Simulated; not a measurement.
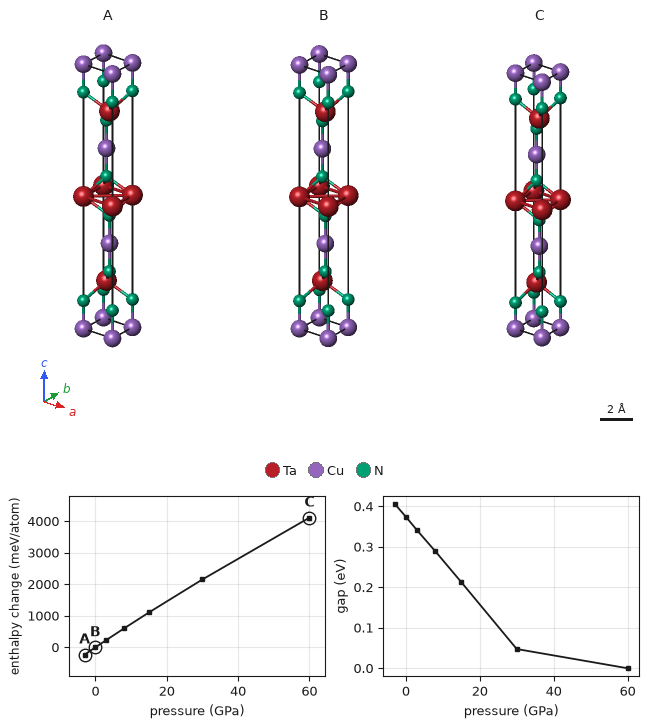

Members of a series of calculations on crystalline TaCuN$_{2}$ (set up in R-3m), marked on the first curve. Style: ball-and-stick. Shown: the conventional cell (3 times the calculation's cell), slightly off an axis. Lengths and directions refer to the drawn axes.

Theory: DFT PBEsol, scalar-relativistic, plane waves, PAW. Settings: plane-wave cutoff 420 eV; occupations gaussian; no spin polarisation. The k-mesh is chosen for each cell (12×12×12, 18×18×18). Smearing widths differ between the runs.

Describe the series.

Answer. The structure is relaxed at several pressures. A (pressure −3.0 GPa): enthalpy change −230 meV/atom, volume 12.37 Å³ per atom, gap 0.41 eV. B (pressure 0.0 GPa): enthalpy change 0.0 meV/atom, volume 12.20 Å³ per atom, gap 0.37 eV. C (pressure 60.0 GPa): enthalpy change 4114 meV/atom, volume 10.08 Å³ per atom, gap 0.00 eV. The rest compares A with C. Cell: a = b 3.139 → 2.883 Å (−8.2 %), c 17.396 → 16.804 Å (−3.4 %). Volume −18.5 %. Some distances before and after: Ta–Ta 3.139 → 2.883 Å, Cu–N 1.841 → 1.716 Å, N–Ta 2.099 → 1.987 Å.

Cost: 7 of the runs behind this (inputs of 4 atoms) took 40 s to 4 min of wall time each (median 57 s), on 1 to 2 threads of Arm Neoverse V1 or Intel Xeon Platinum 8488C (Sapphire Rapids). For example: PBEsol cell relaxation, 40 s on 2 threads. The hosts were shared with other jobs. The program was a development build.
